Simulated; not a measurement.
```
Ti O
1.0
     4.54535    0.00000    0.00000
     0.00000    5.51962    0.00000
     0.00000    0.00000    4.90920
Ti O
4 8
Direct
  0.50000 0.67299 0.75000
  0.00000 0.82701 0.25000
  0.50000 0.32701 0.25000
  0.00000 0.17299 0.75000
  0.72855 0.61828 0.08135
  0.22855 0.88172 0.91865
  0.77145 0.88172 0.58135
  0.27145 0.61828 0.41865
  0.72855 0.38172 0.58135
  0.22855 0.11828 0.41865
  0.77145 0.11828 0.08135
  0.27145 0.38172 0.91865
```

Space group Pbcn; a cell that goes back to a database of computed crystals (as listed there, or changed since), not necessarily the ambient phase; computed pressure about 4 GPa in this cell; computed without spin polarisation.

The calculation used DFT, PBE, plane-wave PAW, default files, scalar-relativistic, frozen cores.

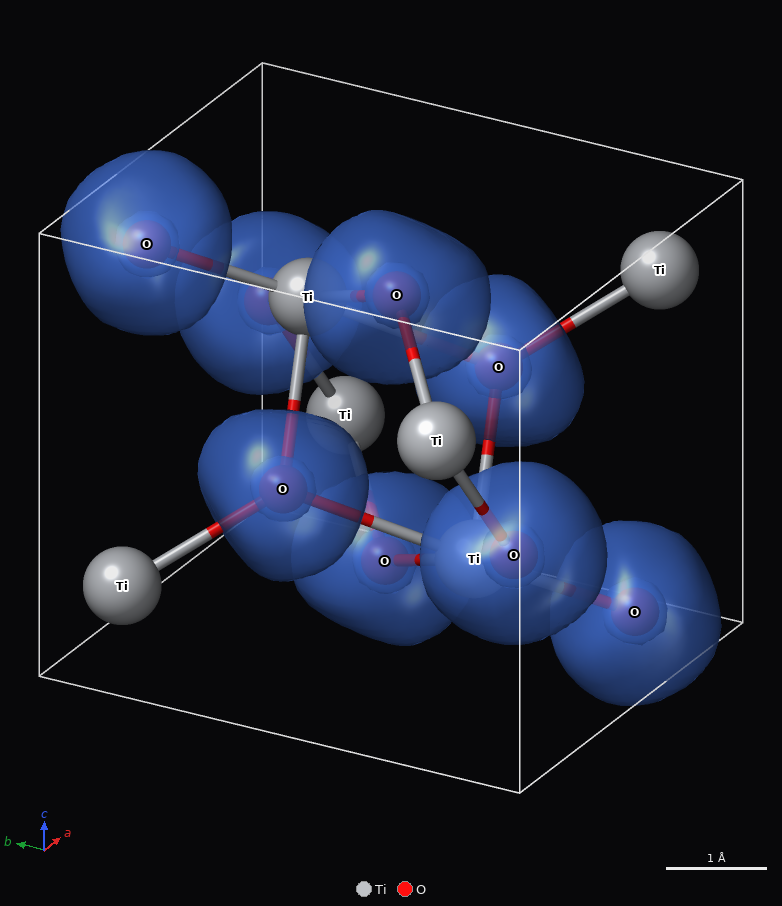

TiO₂. Isosurface of the electron localisation function at 0.65 (blue), seen at an oblique angle. Core shells and regions of very low density are left out. Sticks mark near contacts.

Q: Identify the bonds, lone pairs and shells in this picture.

A: The surface consists of eight regions wrapped around O (the valence shell of each), counted in one cell of 12 atoms. Any copies at cell faces, edges or corners count once.

Values along some short contacts:
Ti–O (1.88 Å): the ELF peaks at about 0.80 in the valence shell of O, 0.6 Å from its nucleus, and is about 0.25 at the midpoint (no shared electron pair shows on this line). Ti–O (1.95 Å): the ELF peaks at about 0.85 in the valence shell of O, 0.6 Å from its nucleus, and is about 0.20 at the midpoint; no shared electron pair shows on this line.

Q: Metal or insulator at this level of theory?

A: It is gapped, with a Kohn–Sham gap of 2.6 eV on the k-point mesh (the band edges may lie off the mesh, which would make the gap smaller).

Run time: the run behind this (12 atoms in its input) needed 10 s on one thread of Intel Xeon Platinum 8488C (Sapphire Rapids), with a peak memory of 0.52 GiB. Command: `dft run input.yaml --threads 1 --pin off --max-ram 3072MiB --backend cpu --events-out ev --progress --plain --runs-dir out`. The host was shared with other jobs. The program was a development build.
